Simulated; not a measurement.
PtSe2, space group P-3m1 (No. 164), a = 3.729 Å, b = 3.729 Å, c = 5.277 Å, α = 90.00°, β = 90.00°, γ = 120.00°

```
site  Wyckoff       x       y       z
  Pt       1a  0.0000  0.0000  0.0000
  Se       2d  0.3333  0.6667  0.2462
```

Source: a calculation's input that goes back to an entry of the Crystallography Open Database (an earlier step may have relaxed or displaced it).

Describe the coordination of Pt.

PtSe6: a slightly distorted octahedron (coordination number 6, S = 0.52; next best trigonal prism, S = 16.5). Bonds: 6 × Pt–Se 2.51 Å. The next neighbour, not counted, lies at 3.73 Å.

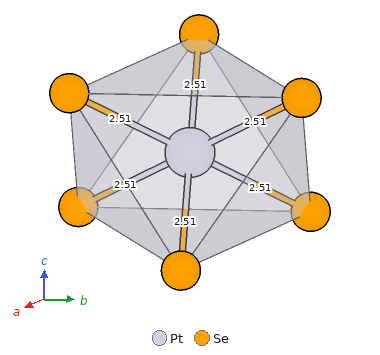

The polyhedron about Pt. The shape measure S (0 to 100) is the computed least-squares distance from an ideal polyhedron; S = 0 means ideal.

Run time: the HSE06 single point behind this (3 atoms in its input) needed 48 s on 4 threads (processor not recorded). The program was a development build.
